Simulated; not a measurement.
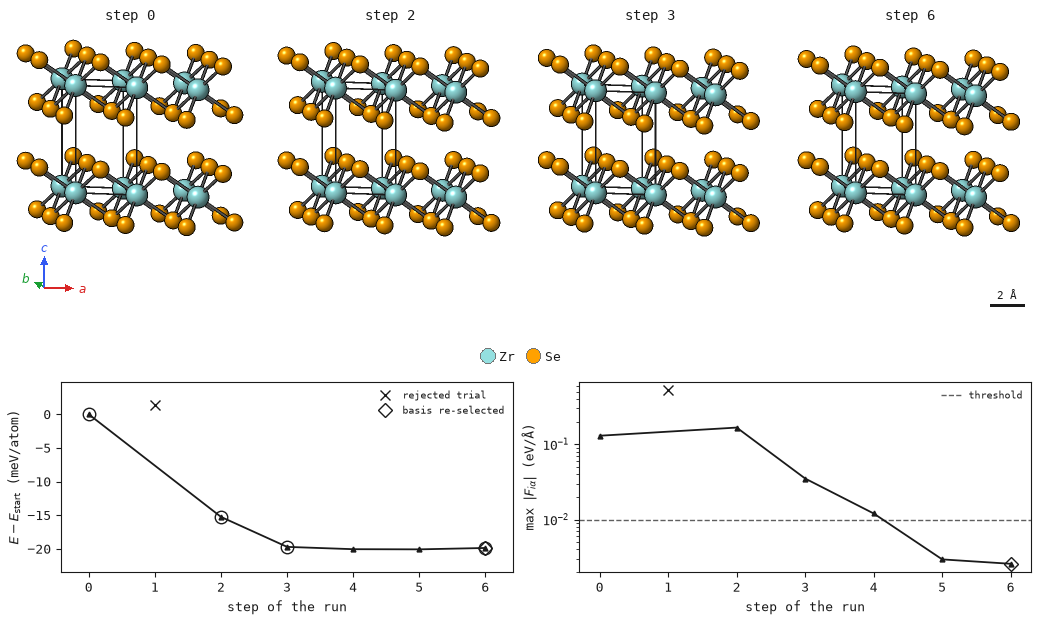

Frames of a relaxation of solid ZrSe$_{2}$ (set up in P-3m1), marked on the history of the run. The picture is a ball-and-stick view of the cell of the calculation, repeated 2 × 1 × 1 with one cell outlined, seen slightly off an axis.

Method: DFT PBE+D3(BJ), scalar-relativistic, plane waves, PAW. Set-up: plane-wave cutoff 420 eV; k-point mesh 12 × 12 × 6; occupations gaussian; smearing width 0.02 eV; no spin polarisation; cell and atoms relaxed; force threshold 0.01 eV/Å; at most 80 steps.

Describe the path.

The largest moves relative to the cell, 0.12 Å, are those of Se atoms. Zr stays in place. The volume changes by −9.4 %, with a = b 3.811 → 3.736 Å (−2.0 %), c 6.400 → 6.036 Å (−5.7 %). Near-neighbour distances that change, for instance: Se–Zr 2.699 → 2.685 Å. The space group stays P-3m1 (No. 164). Over 4 accepted moves (6 points after the start) the energy falls by 19.9 meV per atom. Largest force component: 0.13 eV/Å at the start, 0.0026 eV/Å at the end. Pressure: −1.76 GPa at the start and −0.01 GPa at the end. The line search rejected the trial step at point 1 of the run, counted from 0. At 1 point the geometry stayed and the basis and grid were re-selected for the new cell (energy shift of 0.2 meV per atom at most each time). Energy changes below include the shifts from bases selected anew. From step 0 to 2: Se atoms move most (0.06 Å), volume −6.0 %, energy −15.2 meV per atom. From step 2 to 3: Se atoms move most (0.06 Å), volume −3.1 %, energy −4.5 meV per atom. From step 3 to 6: volume −0.5 %, energy −0.2 meV per atom.

```json
{"step": "0", "E − E(0), meV/atom": "0.00", "largest force component, eV/Å": "0.1299", "pressure, GPa": "-1.76", "volume, Å³/atom": "26.835", "note": ""}
{"step": "1", "E − E(0), meV/atom": "1.41", "largest force component, eV/Å": "0.5199", "pressure, GPa": "-0.27", "volume, Å³/atom": "23.570", "note": "rejected"}
{"step": "2", "E − E(0), meV/atom": "-15.24", "largest force component, eV/Å": "0.1668", "pressure, GPa": "0.06", "volume, Å³/atom": "25.234", "note": ""}
{"step": "3", "E − E(0), meV/atom": "-19.70", "largest force component, eV/Å": "0.0350", "pressure, GPa": "-0.16", "volume, Å³/atom": "24.455", "note": ""}
{"step": "4", "E − E(0), meV/atom": "-20.04", "largest force component, eV/Å": "0.0120", "pressure, GPa": "0.06", "volume, Å³/atom": "24.263", "note": ""}
{"step": "5", "E − E(0), meV/atom": "-20.06", "largest force component, eV/Å": "0.0030", "pressure, GPa": "-0.01", "volume, Å³/atom": "24.322", "note": ""}
{"step": "6", "E − E(0), meV/atom": "-19.86", "largest force component, eV/Å": "0.0026", "pressure, GPa": "-0.01", "volume, Å³/atom": "24.322", "note": "same geometry, new basis"}
```

The PBE+D3(BJ) cell relaxation behind this (3 atoms in its input) took 75 s on one thread of Arm Neoverse V2, with a peak memory of 0.47 GiB. The command was `dft run input.yaml --threads 1 --pin off --max-ram 2048MiB --backend cpu --events-out ev --progress --plain --runs-dir out`. The host was shared, and the program was a development build.
